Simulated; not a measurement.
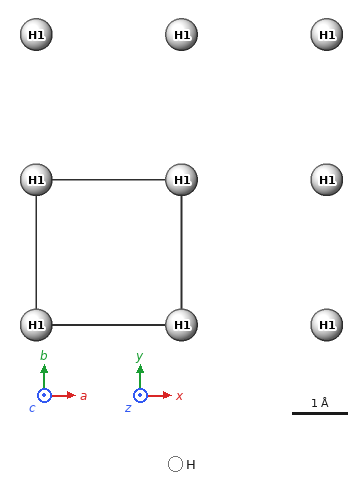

Energy scan for solid H (P4/mmm), in which the cell is strained equally along x and y and separately along z, with the atoms kept at their fractional coordinates. x, y and z are the Cartesian axes of the input. The picture shows the reference cell. Style: ball-and-stick. Shown: the cell of the calculation, repeated 1 × 1 × 1 with one cell outlined, repeated 2 × 2 × 2 with one cell outlined, along the c axis.

Theory: DFT LDA, scalar-relativistic, plane waves, PAW. (plane-wave cutoff 420 eV; k-point mesh 10 × 10 × 26; occupations gaussian; smearing width 0.05 eV; no spin polarisation). Energies (free energies at the smearing named) are counted from the cell as listed in its source, which wasn't relaxed.

```
H
1.0
     2.64964    0.00000    0.00000
     0.00000    2.64964    0.00000
     0.00000    0.00000    0.98049
H
1
Direct
  0.00000 0.00000 0.50000
```

Predict the energy profile on a grid with rows −0.050, −0.025, 0.000, 0.025, 0.050 and columns −0.050, −0.025, 0.000, 0.025, 0.050 (strain along x and y; strain along z).

Answer. Rows: strain along x and y; columns: strain along z; values in meV/atom.

|  | −0.050 | −0.025 | 0.000 | 0.025 | 0.050 |
| --- | --- | --- | --- | --- | --- |
| −0.050 | 30.1 | 11.2 | 1.7 | 0.4 | 6.2 |
| −0.025 | 28.5 | 9.7 | 1.0 | 0.7 | 7.3 |
| 0.000 | 28.0 | 8.9 | 0.0 | 0.1 | 7.6 |
| 0.025 | 28.3 | 8.9 | −0.2 | −0.3 | 7.2 |
| 0.050 | 29.1 | 9.6 | 0.3 | −0.1 | 7.3 |

In pairs of (strain along x and y; strain along z): the lowest computed point lies at (0.025, 0.025) (−0.3 meV/atom), the highest at (−0.050, −0.050) (30.1 meV/atom).  Over the ranges scanned the energy rises more along the second axis, the strain along z. The pressure runs from −3.5 GPa at (−0.050, 0.050) to 9.0 GPa at (−0.050, −0.050).

As a map, interpolated between the computed points (dots):

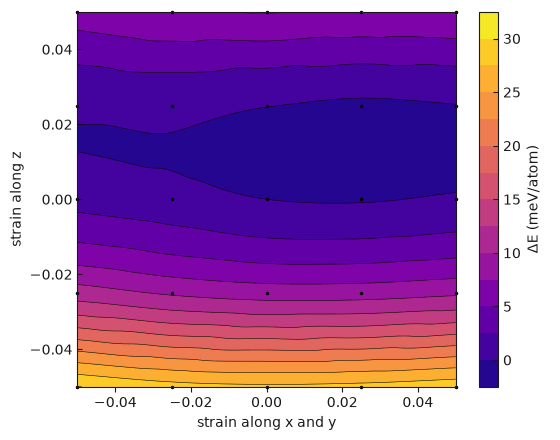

Time and hardware: 25 of the runs behind this (LDA single point) took 0.52 to 1.1 s of wall time each (median 0.6 s), on one thread (processor not recorded). Launch command: `dft run input.yaml --threads 1 --pin off --max-ram 1228MiB --backend cpu --events-out ev --progress --plain --runs-dir out`. The program was a development build.
